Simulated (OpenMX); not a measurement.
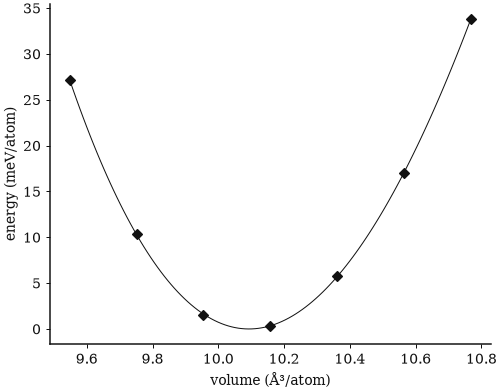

The figure shows the energy against volume.

Computed with OpenMX 3.8.5: DFT in numerical atomic orbitals with pseudopotentials, no spin polarisation; energies at scaled volumes of the given cell, shape and fractions fixed, counted from the fit's minimum, third-order Birch-Murnaghan fit. Level: PBE.

**For which of these solids was it computed?**
A. TiC, Fm-3m (No. 225)
B. Be₂C, Fm-3m (No. 225)
C. Ru, P6_3/mmc (No. 194)

A, TiC: energy from 0.37 meV/atom to 33.79 meV/atom, V0 10.09 Å³/atom, B0 269 GPa. The others give: Be₂C, energy from 0.00 meV/atom to 15.81 meV/atom, V0 6.753 Å³/atom, B0 201 GPa; Ru, energy from 0 meV/atom to 147 meV/atom, V0 14.07 Å³/atom, B0 318 GPa.

For Ru, limits of the calculation: the atomic fractions, and in a volume scan the shape, are frozen while scaling, which makes layered, chain and framework solids too stiff.

For TiC, limits of the calculation: one d function on a transition metal.

Timing: 21 of the runs behind this (PBE single point; inputs of 2 to 3 atoms) needed 77 s to 7.5 min of wall time each (median 1.8 min), on one thread of various AMD EPYC, Arm Neoverse and Intel Xeon processors. Launch command of the longest: `openmx Ru.dat -nt 1 > Ru.std`. The hosts were shared with other jobs, which can slow a run.
